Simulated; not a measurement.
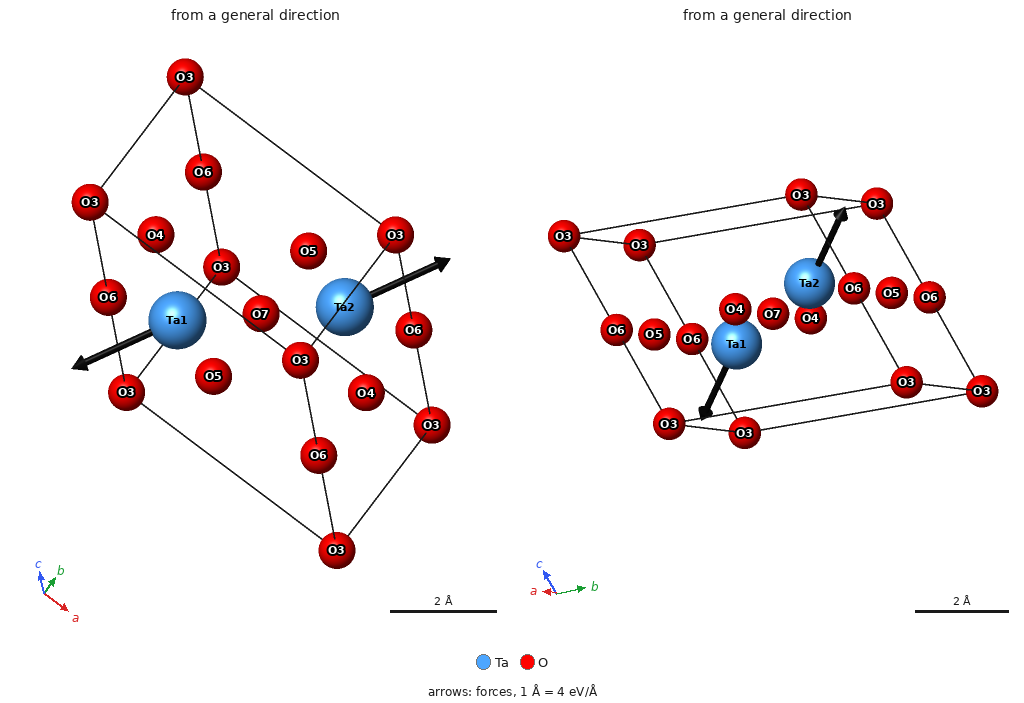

This spheres-only model is shown from two general directions. The cell (the run's own, in a reduced setting) is drawn as a box. The arrows are the computed forces on the atoms.

System: Ta2O5. Results below were computed with DFT PBE, scalar-relativistic, plane waves, PAW; the settings were a 420 eV plane-wave basis, k-points about 0.22 Å⁻¹ apart, Gaussian smearing of 0.02 eV, no spin polarisation.

Are the forces small enough to call this converged?

No. The atoms still feel forces of up to about 6.9 eV/Å, far above a usual threshold of 0.01 to 0.03 eV/Å.

Find the atom with the largest force.

Ta1 and Ta2, about 6.9 eV/Å.

Origin of the cell: a structure listed in the Materials Project. The cell was then strained or its atoms displaced on purpose. It was run through an electronic-structure code as a DFT input.

The PBE single point behind this (7 atoms in its input) took 64 s on one thread of Intel Xeon Platinum 8488C (Sapphire Rapids), with a peak memory of 0.95 GiB. The host was shared with other jobs. The program was a development build.
